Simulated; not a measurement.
# Single-point calculation of Al₁₆H₂N₁₆O (part 2 of 2)

Al₁₆H₂N₁₆O (slab, 35 atoms in the cell); DFT PBE+D3(BJ), scalar-relativistic, plane waves, PAW, no spin polarisation; cutoff 420 eV, 3×3×1 k-mesh, Gaussian smearing of 0.05 eV. The structure derives from an entry of the Crystallography Open Database. It belongs to a series of runs on one base structure; here: the whole at its places in the relaxed adsorbed structure.

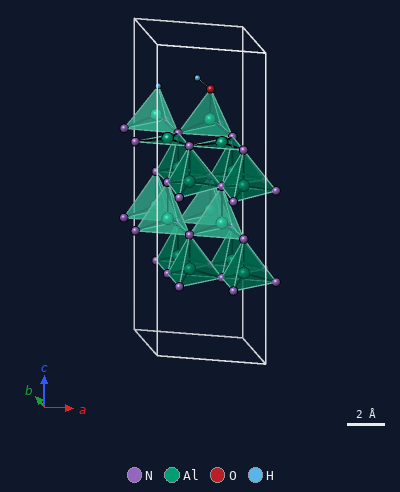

**Figure 1.** The input geometry (polyhedral view of the cell of the calculation, with the vacuum cut short, seen slightly off an axis; polyhedra are completed across the faces of the cell). An atom can appear more than once, as a periodic image.

What the program printed, continued
```
SCF iter   1: F=—  HF=-15383.100124 eV  |F-HF|=—  |Δ(HF+E_count)|=         —  Δρ=3.27e-3  dr2=1.09e0  ethr=1.77e-3  p=0.360 e·Å  D=7.29e-2 V/Å  ΔV_dip=-1.94 eV  dr2_dipole=4.10e-1  V_vac-E_F(+/−)=5.45/7.40 eV  ⟨swp⟩=7.2  Hψ=2711  notcnv=0  defer=120
efield: sawtooth ramp at fractional position 0.9755 (placed from the atoms, in the widest stretch of the axis that holds none; the zero of the levels goes with the place), width 0.0400; the density the first Hamiltonian is built on has a dipole p = 0.360 e·Å; the dipole correction subtracts the counter field D = 7.29e-2 V/Å, which shifts the + side's vacuum level by -1.94 eV against the − side's; the planar-averaged density in the ramp window peaks in size at 5.0e-6 e/Å³
preconditioner: auto → LDOS  [metal: Δε(μ)=0.032 eV  Ē_g=12.497 eV  σ=0.050 eV  W_gap=0.33  n_scr=94 (ndim 8)  ℏωp=14.5 eV  f_vac=0.548  D(μ)=33.60/eV (n_scr^D=280)  β→1.0]
SCF iter   2: F=—  HF=-15382.955160 eV  |F-HF|=—  |Δ(HF+E_count)|=   1.45e-1  Δρ=3.90e-3  dr2=5.57e-1  ethr=8.00e-4  p=0.569 e·Å  D=1.15e-1 V/Å  ΔV_dip=-3.07 eV  dr2_dipole=3.82e-2  V_vac-E_F(+/−)=4.39/7.47 eV  ⟨swp⟩=3.0  Hψ=730  notcnv=0  defer=142
SCF iter   3: F=—  HF=-15382.945473 eV  |F-HF|=—  |Δ(HF+E_count)|=   9.69e-3  Δρ=3.77e-3  dr2=4.18e-1  ethr=4.09e-4  p=0.465 e·Å  D=9.42e-2 V/Å  ΔV_dip=-2.51 eV  dr2_dipole=1.49e-1  V_vac-E_F(+/−)=5.03/7.54 eV  ⟨swp⟩=3.0  Hψ=892  notcnv=0  defer=143
SCF iter   4: F=—  HF=-15382.894143 eV  |F-HF|=—  |Δ(HF+E_count)|=   5.13e-2  Δρ=2.88e-3  dr2=2.78e-1  ethr=3.07e-4  p=0.606 e·Å  D=1.23e-1 V/Å  ΔV_dip=-3.27 eV  dr2_dipole=2.56e-2  V_vac-E_F(+/−)=4.32/7.59 eV  ⟨swp⟩=3.0  Hψ=807  notcnv=0  defer=142
SCF iter   5: F=—  HF=-15382.874790 eV  |F-HF|=—  |Δ(HF+E_count)|=   1.94e-2  Δρ=2.59e-3  dr2=1.82e-1  ethr=2.04e-4  p=0.612 e·Å  D=1.24e-1 V/Å  ΔV_dip=-3.31 eV  dr2_dipole=1.93e-2  V_vac-E_F(+/−)=4.34/7.65 eV  ⟨swp⟩=2.0  Hψ=714  notcnv=0  defer=143
SCF iter   6: F=—  HF=-15382.858089 eV  |F-HF|=—  |Δ(HF+E_count)|=   1.67e-2  Δρ=2.32e-3  dr2=9.58e-2  ethr=1.34e-4  p=0.648 e·Å  D=1.31e-1 V/Å  ΔV_dip=-3.50 eV  dr2_dipole=8.44e-3  V_vac-E_F(+/−)=4.22/7.72 eV  ⟨swp⟩=2.0  Hψ=739  notcnv=0  defer=143
SCF iter   7: F=—  HF=-15382.846817 eV  |F-HF|=—  |Δ(HF+E_count)|=   1.13e-2  Δρ=1.61e-3  dr2=2.82e-2  ethr=7.04e-5  p=0.693 e·Å  D=1.40e-1 V/Å  ΔV_dip=-3.74 eV  dr2_dipole=4.96e-4  V_vac-E_F(+/−)=4.03/7.77 eV  ⟨swp⟩=2.0  Hψ=717  notcnv=0  defer=143
SCF iter   8: F=—  HF=-15382.846104 eV  |F-HF|=—  |Δ(HF+E_count)|=   7.13e-4  Δρ=1.23e-3  dr2=1.34e-2  ethr=2.07e-5  p=0.687 e·Å  D=1.39e-1 V/Å  ΔV_dip=-3.71 eV  dr2_dipole=4.14e-4  V_vac-E_F(+/−)=4.06/7.77 eV  ⟨swp⟩=2.8  Hψ=875  notcnv=0  defer=143
SCF iter   9: F=—  HF=-15382.846429 eV  |F-HF|=—  |Δ(HF+E_count)|=   3.25e-4  Δρ=9.83e-4  dr2=8.45e-3  ethr=9.87e-6  p=0.690 e·Å  D=1.40e-1 V/Å  ΔV_dip=-3.73 eV  dr2_dipole=7.47e-5  V_vac-E_F(+/−)=4.03/7.76 eV  ⟨swp⟩=2.0  Hψ=431  notcnv=0  defer=143
SCF iter  10: F=—  HF=-15382.846642 eV  |F-HF|=—  |Δ(HF+E_count)|=   2.13e-4  Δρ=6.77e-4  dr2=4.10e-3  ethr=6.21e-6  p=0.683 e·Å  D=1.38e-1 V/Å  ΔV_dip=-3.69 eV  dr2_dipole=3.44e-5  V_vac-E_F(+/−)=4.04/7.73 eV  ⟨swp⟩=2.0  Hψ=419  notcnv=0  defer=143
SCF iter  11: F=—  HF=-15382.847107 eV  |F-HF|=—  |Δ(HF+E_count)|=   4.65e-4  Δρ=3.30e-4  dr2=1.28e-3  ethr=3.02e-6  p=0.681 e·Å  D=1.38e-1 V/Å  ΔV_dip=-3.68 eV  dr2_dipole=7.30e-6  V_vac-E_F(+/−)=4.02/7.70 eV  ⟨swp⟩=2.0  Hψ=639  notcnv=0  defer=143
SCF iter  12: F=—  HF=-15382.847409 eV  |F-HF|=—  |Δ(HF+E_count)|=   3.01e-4  Δρ=1.65e-4  dr2=3.89e-4  ethr=9.43e-7  p=0.679 e·Å  D=1.38e-1 V/Å  ΔV_dip=-3.67 eV  dr2_dipole=2.24e-5  V_vac-E_F(+/−)=4.03/7.70 eV  ⟨swp⟩=2.2  Hψ=703  notcnv=0  defer=143
SCF iter  13: F=—  HF=-15382.847463 eV  |F-HF|=—  |Δ(HF+E_count)|=   5.47e-5  Δρ=1.42e-4  dr2=2.98e-4  ethr=2.86e-7  p=0.685 e·Å  D=1.39e-1 V/Å  ΔV_dip=-3.70 eV  dr2_dipole=6.25e-6  V_vac-E_F(+/−)=4.01/7.71 eV  ⟨swp⟩=2.8  Hψ=806  notcnv=0  defer=143
SCF iter  14: F=—  HF=-15382.847404 eV  |F-HF|=—  |Δ(HF+E_count)|=   5.93e-5  Δρ=5.76e-5  dr2=4.23e-5  ethr=2.19e-7  p=0.684 e·Å  D=1.39e-1 V/Å  ΔV_dip=-3.69 eV  dr2_dipole=9.14e-7  V_vac-E_F(+/−)=4.02/7.72 eV  ⟨swp⟩=2.2  Hψ=661  notcnv=0  defer=143
SCF iter  15: F=—  HF=-15382.847270 eV  |F-HF|=—  |Δ(HF+E_count)|=   1.34e-4  Δρ=2.90e-5  dr2=7.77e-6  ethr=3.11e-8  p=0.685 e·Å  D=1.39e-1 V/Å  ΔV_dip=-3.70 eV  dr2_dipole=9.12e-8  V_vac-E_F(+/−)=4.02/7.72 eV  ⟨swp⟩=2.4  Hψ=863  notcnv=0  defer=143
SCF iter  16: F=—  HF=-15382.847283 eV  |F-HF|=—  |Δ(HF+E_count)|=   1.28e-5  Δρ=1.75e-5  dr2=4.24e-6  ethr=5.71e-9  p=0.685 e·Å  D=1.39e-1 V/Å  ΔV_dip=-3.70 eV  dr2_dipole=1.22e-8  V_vac-E_F(+/−)=4.02/7.72 eV  ⟨swp⟩=2.6  Hψ=769  notcnv=0  defer=143
SCF iter  17: F=—  HF=-15382.847287 eV  |F-HF|=—  |Δ(HF+E_count)|=   3.98e-6  Δρ=9.63e-6  dr2=1.19e-6  ethr=3.11e-9  p=0.685 e·Å  D=1.39e-1 V/Å  ΔV_dip=-3.70 eV  dr2_dipole=6.73e-8  V_vac-E_F(+/−)=4.02/7.72 eV  ⟨swp⟩=2.0  Hψ=672  notcnv=0  defer=143
SCF iter  18: F=—  HF=-15382.847287 eV  |F-HF|=—  |Δ(HF+E_count)|=   3.60e-7  Δρ=5.61e-6  dr2=5.06e-7  ethr=8.75e-10  p=0.685 e·Å  D=1.39e-1 V/Å  ΔV_dip=-3.70 eV  dr2_dipole=1.47e-8  V_vac-E_F(+/−)=4.02/7.72 eV  ⟨swp⟩=2.2  Hψ=674  notcnv=0  defer=143
SCF iter  19: F=—  HF=-15382.847288 eV  |F-HF|=—  |Δ(HF+E_count)|=   8.78e-7  Δρ=3.87e-6  dr2=2.35e-7  ethr=3.72e-10  p=0.685 e·Å  D=1.39e-1 V/Å  ΔV_dip=-3.70 eV  dr2_dipole=1.18e-8  V_vac-E_F(+/−)=4.02/7.72 eV  ⟨swp⟩=2.8  Hψ=699  notcnv=0  defer=143
SCF iter  20: F=-15382.847289 eV  HF=-15382.847288 eV  |F-HF|=4.68e-7  |Δ(HF+E_count)|=   4.86e-7  Δρ=2.77e-6  dr2=9.53e-8  ethr=7.35e-11  p=0.685 e·Å  D=1.39e-1 V/Å  ΔV_dip=-3.70 eV  dr2_dipole=1.41e-9  V_vac-E_F(+/−)=4.02/7.72 eV  ⟨swp⟩=27.8  Hψ=5430  notcnv=0
SCF 1 converged in 20 iterations: F = -15382.847289 eV  dr2 = 9.53e-8
  greatest PAW one-centre occupation: 0.863 electrons in one spin orbital (limit 2), on the O atom at site 32 (counted from 0), in its partial waves of l = 0
SCF converged after 20 iterations
Free energy (F): -15382.847289 eV
Harris-Foulkes:  -15382.847288 eV  (|F-HF|=4.68e-7)
Internal energy: -15382.807377 eV  (E = F + TS)
E sigma→0 (E₀):  -15382.827333 eV
Entropy (-TS):   -0.039912 eV (-1.140 meV/atom)
Fermi energy:    0.071195 eV
Dipole field:    D = 0.138801 V/Å  (p = 0.684983 e·Å, saw-weighted, corrected)
Work function:   Φ+ = 4.0223 eV   Φ− = 7.7231 eV
Levels:          The Fermi level and band energies are counted from a zero that moves with the ramp; work functions are not
--- Per-component energies (eV) ---
  E_band       = -971.068640
  E_kinetic    = 2734.979102
  E_local      = -84550.773875  (includes V_loc(G=0)·N_el)
  E_nonlocal   = 942.861142
  E_hartree    = 41062.278041
  E_xc         = -1712.156381
  E_vxc        = -1832.157795  (∫ρ·V_xc dr)
  E_paw        = -9680.429254  (= ΣΔE_a)
  E_vpaw       = -407.820122  (= ΣTr[D̂ρ^β])
  E_aug_tail   = 0.001577  (compensation charges beyond the density's cutoff)
  E_efield     = 0.047538  (sawtooth field / dipole correction)
  E_vefield    = 17.299277  (∫n·V_field dr)
  E_ewald      = 35827.460613
  E_disp       = -7.075879  (pairwise vdW)
  E_smearing   = -0.039912  (= −TS)
  E_closure    = -0.000000  (closes the sum)
  Σ components = -15382.847289   (vs F -15382.847289, Δ=0.00e0)
--- Forces (eV/Å), atoms counted from 1 ---
  atom   1  N     -0.00026428    -0.02640069     2.09434222
  atom   2  N      0.00098499     0.02595818     2.08659090
  atom   3  N     -0.00020668    -0.02575309     2.09098952
  atom   4  N     -0.00054610     0.02507445     2.08551491
  atom   5  Al     0.00159346     0.01760356    -2.95637999
  atom   6  Al     0.00076320    -0.01605496    -2.84290999
  atom   7  Al    -0.00183439     0.01623583    -2.95425555
  atom   8  Al    -0.00043771    -0.01704224    -2.83586870
  atom   9  N      0.00949572     0.10785578     2.53159078
  atom  10  N      0.00339361    -0.10098461     2.24216278
  atom  11  N     -0.01105531     0.10103552     2.52721887
  atom  12  N     -0.00122330    -0.10817549     2.21999068
  atom  13  Al    -0.00761614     0.16163948    -1.44500911
  atom  14  Al    -0.01535135    -0.17694501    -1.72039579
  atom  15  Al     0.00388888     0.19841258    -1.43356413
  atom  16  Al     0.02088484    -0.18096452    -1.69179284
  atom  17  N     -0.00224426     0.00004483    -0.00030133
  atom  18  N     -0.00153411     0.00098696     0.00076931
  atom  19  N      0.00336722     0.00014545    -0.00183780
  atom  20  N      0.00021121     0.00100628     0.00144678
  atom  21  Al     0.00422481    -0.00035398     0.00582937
  atom  22  Al     0.00286460     0.00282465    -0.00070382
  atom  23  Al    -0.00405242    -0.00282547    -0.01618241
  atom  24  Al    -0.00436492    -0.00293759    -0.00728584
  atom  25  N     -0.00157752     0.00077619    -0.00797679
  atom  26  N     -0.00882924    -0.00201672    -0.00209522
  atom  27  N      0.00309905     0.00455097     0.01388935
  atom  28  N     -0.00002469     0.00960025     0.00215472
  atom  29  Al    -0.00257030     0.00497554    -0.00024217
  atom  30  Al     0.00355371    -0.00319517    -0.00236767
  atom  31  Al     0.00786841    -0.00605416     0.00988918
  atom  32  Al     0.00403960    -0.00463277     0.00193598
  atom  33  O     -0.02984756     0.00513716     0.02522927
  atom  34  H      0.02684262    -0.00733788    -0.02503179
  atom  35  H     -0.00349451    -0.00219076     0.00468688
  max |Σ_I F_I| component: 3.06e-5 eV/Å
--- Band table (eV; the first three rows and the last of 5) ---
  k-point 0: bands = ["-20.0489", "-18.1425", "-16.9648", "-16.3813", "-16.3515", "-16.2913", "-15.9134", "-15.9073", "-15.8129", "-15.7407", "-14.5155", "-14.4532", "-14.3959", "-13.1106", "-11.8976", "-11.8958", "-11.8941", "-8.9701", "-8.9219", "-8.8259", "-8.4261", "-8.3532", "-8.1823", "-8.0284", "-7.6232", "-6.8562", "-6.8212", "-6.7552", "-6.0987", "-5.7388", "-5.6934", "-5.5738", "-5.2865", "-5.2009", "-5.0185", "-4.7133", "-4.6889", "-4.6573", "-4.6197", "-4.5842", "-4.4805", "-4.4555", "-4.3540", "-4.3021", "-4.2101", "-4.0312", "-4.0144", "-3.7661", "-3.7030", "-3.6439", "-3.3577", "-3.1531", "-3.0264", "-3.0229", "-3.0134", "-2.8962", "-2.8778", "-2.8695", "-2.1527", "-2.1471", "-0.7211", "-0.5601", "-0.5582", "-0.5567", "-0.0868", "-0.0850", "-0.0846", "0.2191", "0.2191", "1.0143", "1.5325", "2.1477", "2.2144", "2.6916", "2.8700", "2.9030", "3.2128", "3.3376", "3.4411", "3.5964", "3.6581", "3.8603", "4.3003", "4.4843", "4.8511", "5.1694", "5.2874", "5.4471", "5.7304", "5.8960", "6.0669", "6.1856", "6.5378", "6.5698", "6.8972", "6.9295", "7.1046", "7.2576", "7.2783", "7.3431", "7.6252", "7.7035", "7.8084"]
  k-point 1: bands = ["-20.0473", "-17.8351", "-16.9354", "-16.6773", "-16.4232", "-16.4071", "-16.1136", "-15.8999", "-15.7902", "-15.4880", "-14.8361", "-14.5242", "-14.4104", "-12.8465", "-12.2437", "-11.9038", "-11.8996", "-8.5125", "-8.4555", "-8.2705", "-7.9753", "-7.8878", "-7.7378", "-7.5365", "-7.3955", "-6.7831", "-6.6590", "-6.4673", "-6.1902", "-6.0859", "-5.9869", "-5.6908", "-5.6466", "-5.5401", "-5.3298", "-5.2434", "-5.1200", "-5.0860", "-4.8436", "-4.6199", "-4.4863", "-4.4501", "-4.3444", "-4.2402", "-4.2206", "-4.1828", "-4.0082", "-3.8983", "-3.8521", "-3.7974", "-3.7787", "-3.6437", "-3.4789", "-3.2784", "-3.0157", "-2.8384", "-2.6696", "-2.6637", "-2.5264", "-2.3822", "-1.3139", "-1.3094", "-0.9961", "-0.3821", "-0.3808", "-0.1380", "0.0065", "0.0595", "0.0643", "1.4222", "2.0641", "2.8586", "2.9262", "3.1403", "3.5033", "3.5647", "3.7566", "3.9019", "4.0932", "4.2761", "4.4013", "4.4462", "4.6787", "5.1801", "5.2481", "5.4510", "5.5512", "5.6681", "5.8064", "6.0980", "6.1380", "6.3746", "6.4231", "6.5429", "6.6310", "6.7339", "6.7952", "6.8584", "6.9748", "7.0491", "7.2661", "7.4594", "7.5193"]
  k-point 2: bands = ["-20.0471", "-17.8162", "-16.9989", "-16.7120", "-16.3727", "-16.3408", "-16.1265", "-15.8755", "-15.8434", "-15.4806", "-14.8539", "-14.4649", "-14.4553", "-12.8464", "-12.2437", "-11.9018", "-11.9017", "-8.6183", "-8.4074", "-8.1096", "-8.0098", "-7.9672", "-7.6707", "-7.5716", "-7.4042", "-6.7599", "-6.6567", "-6.4891", "-6.2496", "-6.0187", "-5.9637", "-5.7572", "-5.7254", "-5.5446", "-5.3198", "-5.2846", "-5.2153", "-4.9109", "-4.8085", "-4.6162", "-4.4907", "-4.4359", "-4.3468", "-4.2573", "-4.2302", "-4.1785", "-3.9835", "-3.8988", "-3.8804", "-3.8127", "-3.7892", "-3.6833", "-3.3691", "-3.2222", "-3.0087", "-2.8249", "-2.6722", "-2.6593", "-2.5223", "-2.3933", "-1.3114", "-1.3112", "-0.9961", "-0.3813", "-0.3809", "-0.1392", "0.0064", "0.0622", "0.0626", "1.5244", "1.9632", "2.7710", "2.9214", "3.0557", "3.3813", "3.4580", "3.7466", "3.9543", "4.0402", "4.1634", "4.3872", "4.5177", "4.7475", "5.0653", "5.3390", "5.4039", "5.5870", "5.7459", "5.9955", "6.0621", "6.2182", "6.4054", "6.4521", "6.4968", "6.6509", "6.7173", "6.8416", "6.9308", "7.0153", "7.0925", "7.2057", "7.3313", "7.5732"]
  k-point 4: bands = ["-20.0471", "-17.8162", "-16.9989", "-16.7118", "-16.3734", "-16.3403", "-16.1257", "-15.8750", "-15.8447", "-15.4806", "-14.8540", "-14.4643", "-14.4559", "-12.8464", "-12.2437", "-11.9018", "-11.9016", "-8.5751", "-8.3902", "-8.1697", "-8.0056", "-7.9206", "-7.7469", "-7.6354", "-7.3577", "-6.7523", "-6.6488", "-6.4908", "-6.2339", "-6.0344", "-5.9289", "-5.7576", "-5.7063", "-5.5701", "-5.3197", "-5.2776", "-5.1488", "-4.9023", "-4.8260", "-4.6611", "-4.5207", "-4.4296", "-4.3350", "-4.2742", "-4.2269", "-4.1623", "-4.0178", "-3.9200", "-3.8828", "-3.7974", "-3.7681", "-3.6708", "-3.3604", "-3.2414", "-2.9950", "-2.8249", "-2.6691", "-2.6626", "-2.5231", "-2.3933", "-1.3114", "-1.3112", "-0.9961", "-0.3814", "-0.3809", "-0.1392", "0.0064", "0.0623", "0.0625", "1.5377", "1.9670", "2.7350", "2.9026", "3.0650", "3.3792", "3.4110", "3.7790", "3.9544", "4.0412", "4.1449", "4.4230", "4.5167", "4.7465", "5.0979", "5.3215", "5.4066", "5.5697", "5.7296", "6.0277", "6.0699", "6.2158", "6.3844", "6.4672", "6.5433", "6.6164", "6.6893", "6.8090", "6.8816", "7.0444", "7.1183", "7.2569", "7.3985", "7.5866"]
```

Summary

- outcome: converged
- electrons treated: 136
- free energy: −15382.8473 eV
- work function, top face: 4.02 eV
- work function, bottom face: 7.72 eV
- Fermi energy: 0.071 eV
- gap on the k-point mesh: none (metallic)
- work function (upper face): 4.02 eV
- largest force (length of the vector): 2.956 eV/Å
- hardware: 2 threads of Intel Xeon @ 2.50GHz (Skylake/Cascade Lake), 192 GiB of memory available, shared host
- wall time: 66 s (CPU time 2.1 min)
- peak memory: 1.4 GiB
